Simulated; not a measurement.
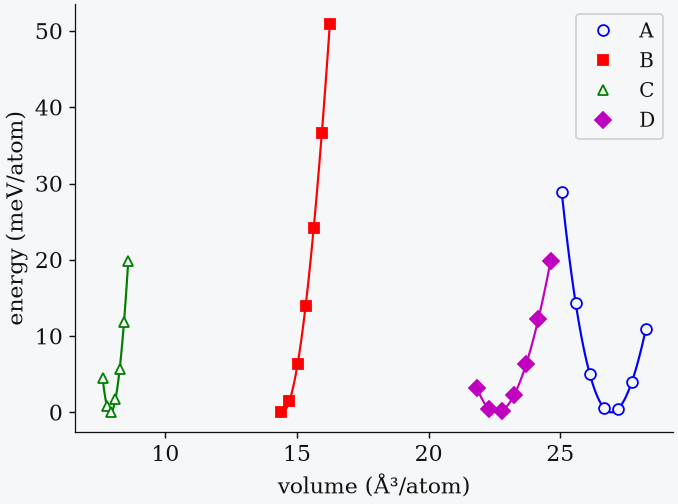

The plot gives the computed energy against volume, with one curve for each element, for Be, Mg, Sb and Zn (all in space group P6_3/mmc (No. 194)). The labels are replaced by letters.

Computed with an electronic-structure code: all-electron LAPW DFT, no spin polarisation; energies at scaled volumes of the given cell, shape and fractions fixed, counted from the fit's minimum, third-order Birch-Murnaghan fit. Level: r2SCAN.

- occupations: Fermi–Dirac
- smearing width: 0.05 eV
- potentials: all electron LAPW, scalar relativistic

### Which letter stands for which compound?

A: Sb; B: Zn; C: Be; D: Mg.

Keep in mind: the fit and the printed pressures may not fully agree, or the minimum may lie near the end of the range (Zn); the atomic fractions, and in a volume scan the shape, are frozen while scaling, which makes layered, chain and framework solids too stiff.

Cost: 4 timed runs behind this (r2SCAN equation of state; inputs of 2 atoms) needed 19 s to 3.5 min of wall time each, on one thread of various Arm Neoverse and Intel Xeon processors. The hosts were shared with other jobs. The program was a development build.
